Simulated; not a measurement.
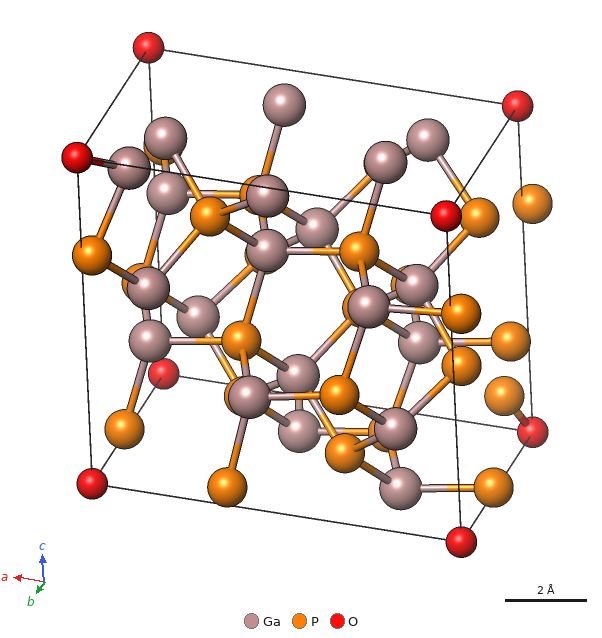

Ball-and-stick representation of a periodic structure, projected from a general direction. The frame is the simulation cell; atoms at its boundary are shown with their periodic copies. Cell: a = 9.277 Å, b = 9.277 Å, c = 9.277 Å, α = 77.73°, β = 77.73°, γ = 77.73°.

Characterise what is shown.

The formula is Ga18P18O. No symmetry beyond translations is left (P1). Cell content: 18 Ga, 18 P, 1 O, that is 1 formula unit. The neighbours of O is one Ga and one P in a bent arrangement (about 1.9 Å to Ga, 1.6 Å to P). The bonds build a three-dimensional framework.

Its origin is a structure listed in the Materials Project, repeated into a supercell with a point defect put in. The atoms were relaxed in a fixed cell with DFT PBE, scalar-relativistic, plane waves, PAW.

Run time: the PBE relaxation behind this (37 atoms in its input) took 2.1 min of wall time on 4 threads of Intel Xeon Platinum 8375C (Ice Lake), with a peak memory of 3 GiB. The host was shared, and the program was a development build.
